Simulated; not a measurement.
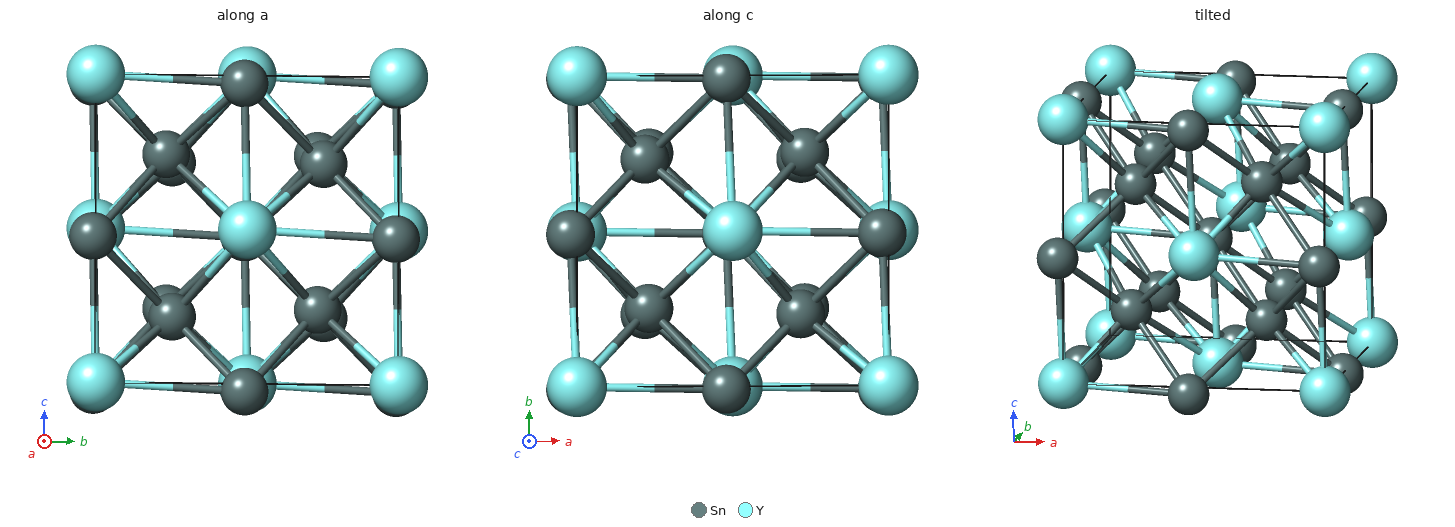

A ball-and-stick rendering, viewed along the a axis, along the c axis and slightly off an axis. The edges of the drawn cell (a repeat of the simulation cell) are marked.

Caption:

Formula: YSn$_{3}$. The atoms as placed leave only P1. It is a distorted form of a face-centred cubic structure, space group Fm-3m (No. 225) within 0.60 Å: D0₃ (BiF₃ or Fe₃Al type). In the cell are 4 Y, 12 Sn, which makes 4 formula units.

The initial geometry was a structure listed in the Materials Project. The cell was then strained or its atoms displaced on purpose. A calculation with the program used it as input.

At this level of theory the cell isn't at rest (compressed, at 6 GPa and force components up to 0.8 eV/Å), so its distances can differ from those at equilibrium, the more so the softer the solid.

The PBE single point behind this (4 atoms in its input) took 2.8 min of wall time on one thread (processor not recorded). The program was a development build.
